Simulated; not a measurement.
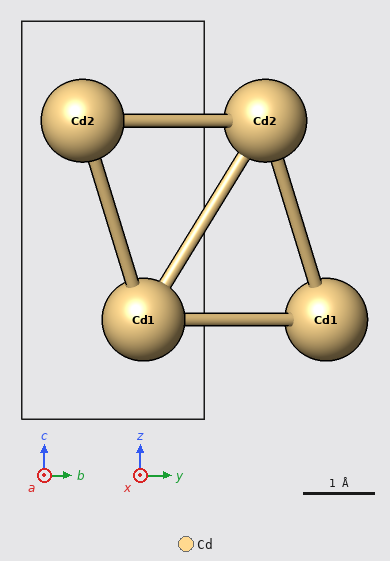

Crystalline Cd (P6_3/mmc): the cell is strained equally along x and y and separately along z, with the atoms kept at their fractional coordinates. x, y and z are the Cartesian axes of the input. The picture shows the reference cell. Style: ball-and-stick. Shown: the cell of the calculation, repeated 2 × 2 × 1 with one cell outlined, along the a axis.

Level of theory: DFT PBE, scalar-relativistic, plane waves, PAW. Set-up: plane-wave cutoff 420 eV; k-point mesh 18 × 18 × 8; occupations gaussian; smearing width 0.15 eV; no spin polarisation. Energies (free energies at the smearing named) are counted from the cell as listed in its source, which wasn't relaxed.

```xyz
2
Lattice="2.9789 0.0000 0.0000 -1.4894 2.5798 0.0000 0.0000 0.0000 5.6177" Properties=species:S:1:pos:R:3 pbc="T T T"
Cd    0.0000    1.7199    1.4044
Cd    1.4894    0.8599    4.2132
```

What energies does the calculation give on a grid with rows −0.050, −0.025, 0.000, 0.025, 0.050 and columns −0.050, −0.025, 0.000, 0.025, 0.050 (strain along x and y; strain along z)?

Rows: strain along x and y; columns: strain along z; values in meV/atom.

```
        −0.050  −0.025  0.000  0.025  0.050
−0.050   173.6   138.2  112.9   95.7   84.3
−0.025    80.4    54.7   35.8   24.1   18.2
 0.000    27.6    10.8    0.0   −6.5   −8.4
 0.025     3.8    −5.7   −9.7   −9.6   −6.6
 0.050    −0.6    −2.5   −1.1    3.9   11.6
```

In pairs of (strain along x and y; strain along z): the lowest computed point lies at (0.025, 0.000) (−9.7 meV/atom), the highest at (−0.050, −0.050) (173.6 meV/atom). The valley is tilted: raising the in-plane strain is made harder by raising the strain along z. Over the ranges scanned the energy rises more along the first axis, the in-plane strain. The pressure runs from −2.9 GPa at (0.050, 0.050) to 17.4 GPa at (−0.050, −0.050).

Run times: 24 of the runs behind this (PBE single point; inputs of 2 atoms) took 5.4 to 9.1 s of wall time each (median 6.5 s), on one thread of Arm Neoverse V2. Launch command: `dft run input.yaml --threads 1 --pin off --max-ram 2560MiB --backend cpu --events-out ev --progress --plain --runs-dir out`. The hosts were shared, so the times are rough. The program was a development build.
